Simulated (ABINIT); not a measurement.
Input

```
ndtset 2

pp_dirpath "./"
pseudos "Cu.GGA_PBE-JTH.xml, O.GGA_PBE-JTH.xml"

acell 4.6562188745 4.6562188745 4.6562188745 Angstrom
rprim
    -0.4344688372     0.4344688372     0.7889699988
     0.4344688372    -0.4344688372     0.7889699988
     0.4344688372     0.4344688372    -0.7889699988
ntypat 2
znucl 29 8
natom 5
typat 1 1 1 2 2
xred
     0.0000000000     0.0000000000     0.0000000000
     0.7500000000     0.2500000000     0.5000000000
     0.2500000000     0.7500000000     0.5000000000
     0.5000000000     0.0000000000     0.5000000000
     0.0000000000     0.5000000000     0.5000000000

ecut 26.0
pawecutdg 48.0
pawxcdev 0

ixc 11

occopt 3
tsmear 0.00183747

nstep 100

iomode 3
prtwf 0
prteig 0
prtebands 0
enunit 1
prtden1 1
prtvha1 1
prtvclmb1 1
prtpot1 1

kptopt1 1
ngkpt1 9 9 9
nshiftk1 1
shiftk1 0.0 0.0 0.0
nband1 42
tolvrs1 1.0e-9

iscf2 -2
getden2 1
nband2 48
nbdbuf2 4
tolwfr2 1.0e-11
kptopt2 -10
ndivsm2 5
prteig2 1
prtvol2 -3
kptbounds2
     0.0000000000     0.0000000000     0.0000000000
     0.5000000000    -0.5000000000     0.0000000000
     0.5000000000    -0.5000000000     0.1516234203
     0.3258117102    -0.3258117102     0.3258117102
     0.0000000000     0.0000000000     0.0000000000
     0.5000000000     0.5000000000    -0.5000000000
     0.6741882898     0.3258117102    -0.3258117102
     0.5000000000     0.0000000000     0.0000000000
     0.7500000000    -0.2500000000    -0.2500000000
     0.8483765797     0.1516234203    -0.5000000000
     0.5000000000     0.5000000000    -0.5000000000
```

Launched as:

```sh
mpirun --bind-to none -np 4 abinit run.abi > log 2>&1
```

Below, planes, directions and counts refer to the conventional cell (a = 4.05 Å, b = 4.05 Å, c = 7.35 Å, α = 90.00°, β = 90.00°, γ = 90.00°).

Space group I4/mmm; a cell that goes back to a database of computed crystals (as listed there, or changed since), not necessarily the ambient phase.

Method: Kohn-Sham DFT of a periodic cell, PBE, JTH PAW PBE v2.0 in ABINIT 10.8.3.

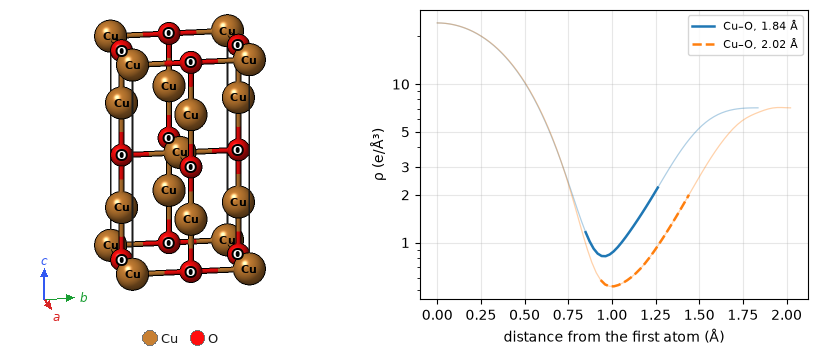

Cu3O2. Valence pseudo-density along straight lines between neighbouring atoms. Thin, pale parts lie inside the atomic spheres. The structure is drawn too.

In a PAW calculation such maps are meaningful between the atoms, not at the nuclei.

> Compare the contacts.

Cu–O (1.84 Å): ρ at the midpoint is about 0.85 e/Å³.
Cu–O (2.02 Å): ρ at the midpoint is about 0.53 e/Å³.

The PBE band structure behind this (5 atoms in its input) needed 4.4 min of wall time on 4 MPI ranks of Arm Neoverse V2. The host was shared, so the time is rough.
